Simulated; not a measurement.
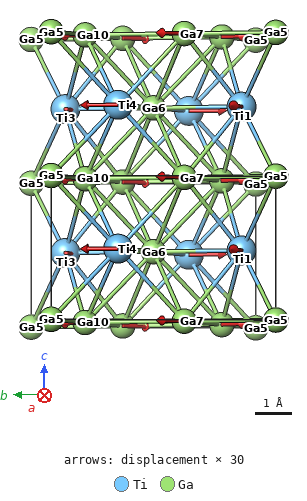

A relaxation of a crystal of Ti2Ga3 (set up in P4/m). The starting structure is drawn; red arrows show the displacements (the part carried along by the change of the cell is left out), 30 times their true length.

The picture is a ball-and-stick view of the cell of the calculation, repeated 1 × 1 × 2 with one cell outlined, seen from a free direction.

Computed with DFT PBE, scalar-relativistic, plane waves, PAW.

Input
```yaml
crystal:
  lattice:
    - [6.28399992, 0.0, 0.0]
    - [0.0, 6.28399992, 0.0]
    - [0.0, 0.0, 4.01000023]
  atoms:
    - { symbol: Ti, position: [0.30899999, 0.125, 0.5] }
    - { symbol: Ti, position: [0.875, 0.30899999, 0.5] }
    - { symbol: Ti, position: [0.69100001, 0.875, 0.5] }
    - { symbol: Ti, position: [0.125, 0.69100001, 0.5] }
    - { symbol: Ga, position: [0.0, 0.0, 0.0] }
    - { symbol: Ga, position: [0.5, 0.5, 0.5] }
    - { symbol: Ga, position: [0.186, 0.391, 0.0] }
    - { symbol: Ga, position: [0.609, 0.186, 0.0] }
    - { symbol: Ga, position: [0.814, 0.609, 0.0] }
    - { symbol: Ga, position: [0.391, 0.814, 0.0] }
basis:
  ecutwfc: 420
kpoints:
  mp_grid: { grid: [6, 6, 10] }
hamiltonian:
  xc: pbe
scf:
  occupations: { method: gaussian, width: 0.1 }
output:
  forces: true
  stress: true
  eigenvalues: true
relax:
  adjacent_minimum: "off"
  f_tol: 0.01
  max_steps: 80
  cell: { stress_tol: 0.05 }
```

Launched with:
```bash
dft run input.yaml --threads 1 --pin off --max-ram 2560MiB --backend cpu --events-out ev --progress --plain --runs-dir out
```

Q: Describe the change and its energy.

A: After 3 accepted moves (4 points after the start) the energy has fallen by 3.3 meV per atom. Largest force component: 0.26 eV/Å at the start, 0.0035 eV/Å at the end. The pressure goes from 0.28 to 0.01 GPa. At 1 point the geometry stayed and the basis and grid were re-selected for the new cell (energy shift of less than 0.05 meV per atom at most each time). The largest moves relative to the cell, 0.037 Å, are those of Ti1, Ti2, Ti3 and Ti4. Ti4 goes along [1 3 0]. Largest moves by element: Ti 0.037 Å, Ga 0.036 Å. The drawn cell changes as follows: a = b 6.284 → 6.300 Å (+0.3 %), c 4.010 → 3.998 Å (−0.3 %); the volume changes by +0.2 %. Some distances before and after: Ti1–Ti3 2.869 → 2.949 Å, Ga7–Ga9 2.709 → 2.650 Å, Ti1–Ti2 2.962 → 2.931 Å, Ga5–Ga10 2.721 → 2.745 Å. The space group stays P4/m (No. 83). Cost: 2.5 min on 1 thread of Intel(R) Xeon(R) 6975P-C (Granite Rapids), on a shared host, peak memory 0.88 GiB.
